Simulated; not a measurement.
The input:

```
crystal:
  lattice:
    - [4.142999, 0.0, 0.0]
    - [0.0, 4.142999, 0.0]
    - [0.0, 0.0, 4.142999]
  atoms:
    - { symbol: Th, position: [0.5, 0.5, 0.5] }
    - { symbol: B, position: [0.293, 0.0, 0.0] }
    - { symbol: B, position: [0.0, 0.293, 0.0] }
    - { symbol: B, position: [0.707, 0.0, 0.0] }
    - { symbol: B, position: [0.0, 0.707, 0.0] }
    - { symbol: B, position: [0.0, 0.0, 0.293] }
    - { symbol: B, position: [0.0, 0.0, 0.707] }
  symmetry: { tolerance: 0.0003 }
kpoints:
  mp_grid: { grid: [8, 8, 8], shift: [0, 0, 0] }
  band_path:
    path:
      - [0.0, 0.0, 0.0]
      - [0.0, 0.5, 0.0]
      - [0.5, 0.5, 0.0]
      - [0.0, 0.0, 0.0]
      - [0.5, 0.5, 0.5]
      - [0.0, 0.5, 0.0]
      - [0.5, 0.5, 0.5]
      - [0.5, 0.5, 0.0]
    npoints: 8
magnetization:
  spin_polarized: false
scf:
  occupations: { method: fermi_dirac }
  lower_state_search: "off"
  max_iter: 200
hamiltonian:
  pseudopotentials: { kind: paw }
  xc: pbe
basis:
  ecutwfc: 420
  fft_grid_basis: typed
output:
  forces: true
  stress: true
  eigenvalues: true
  bader: true
  populations: true
  elf: true
  write_potential: true
  volumetric_format: npy
  dos:
    e_range: [-12, 8]
    de: 0.05
    projected: { site_lists: { B: [B], Th: [Th] } }
checkpoint:
  read: saved_state
```

What does the calculation give for the electronic structure? The path is Γ–X–M–Γ–R–X–R–M.

A metal: 3 bands cross the Fermi level along this path. Bands cross the Fermi level on Γ–X, X–M, M–Γ, Γ–R, R–X and X–R, and not on R–M. At M the nearest levels lie 3.36 eV below and 0.30 eV above the Fermi level. The density of states at the Fermi level is about 1.8 per eV and cell (mean within 0.25 eV), or 0.26 per atom.

The atoms aren't at rest in this cell (largest force 2.4 eV/Å), so the relaxed material can differ. Spin-orbit coupling is left out, which matters for Th.

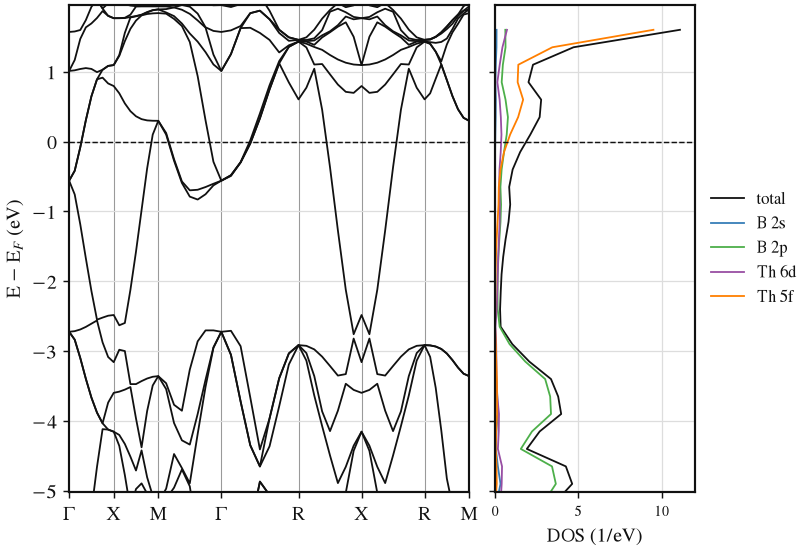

Band structure and density of states. Energies are counted from the Fermi level. The path runs straight from each named point to the next. The partial curves are projected on Löwdin-orthogonalised atomic shells.

The run behind this (7 atoms in its input) took 45 s of wall time on one thread (processor not recorded). The program was a development build.
